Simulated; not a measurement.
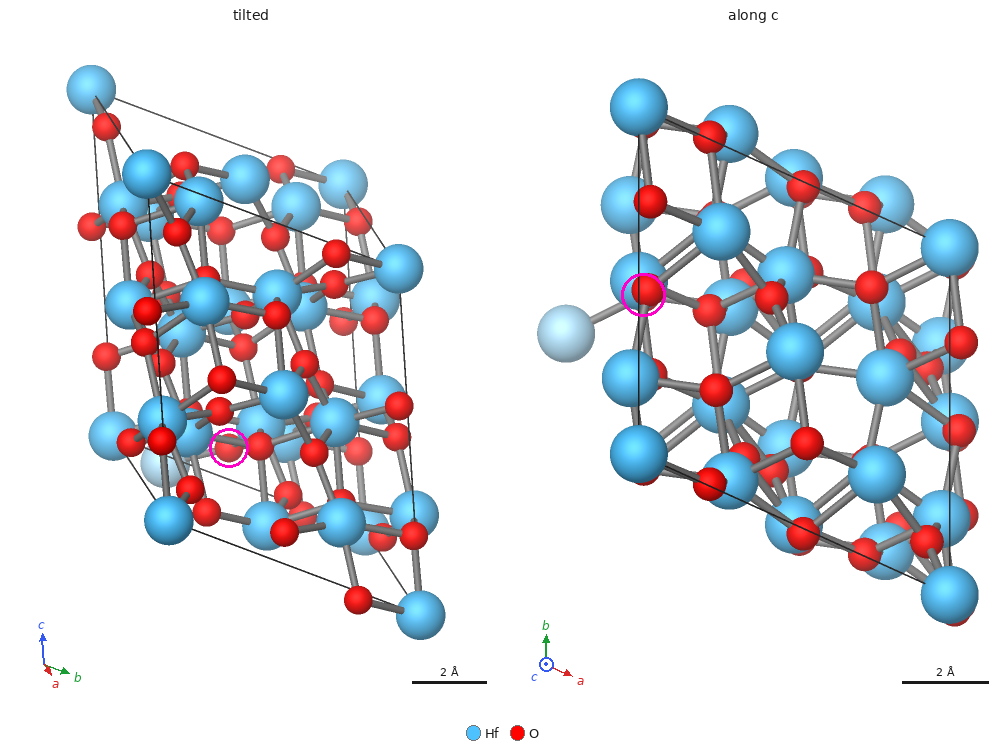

View slightly off an axis and along the c axis, drawn as a ball-and-stick model. One cell (the run's own, in a reduced setting) is framed, with atoms on its boundary repeated. The neighbours of the ringed atom that lie outside the box are added in fainter colours.

Pairs joined by sticks: Hf–O up to 2.58 Å (cut-off distances).

The composition is Hf₁₆O₃₁.

Is the bonded network molecular, chain-like, layered or three-dimensional?

Answer. The bonds build a three-dimensional framework.

Identify the circled atom and its coordination.

Answer. It is an oxygen atom, bonded to three Hf at about 2.0 to 2.1 Å.

The structure comes from a structure as deposited in the Crystallography Open Database, repeated into a supercell with a point defect put in. The atoms were relaxed in a fixed cell with DFT, PBE, plane-wave PAW, scalar-relativistic, frozen cores.

At this level of theory the cell isn't at rest (compressed, at 4 GPa), so its distances can differ from those at equilibrium, the more so the softer the solid.

Time and hardware: the run behind this (47 atoms in its input) took 4.6 min (wall time) on 4 threads of AMD EPYC 9R45 (Zen 5), with a peak memory of 6.5 GiB. Launch command: `dft run input.yaml --threads 4 --pin off --max-ram 8192MiB --backend cpu --events-out ev --progress --plain --runs-dir out`. The host was shared, and the program was a development build.
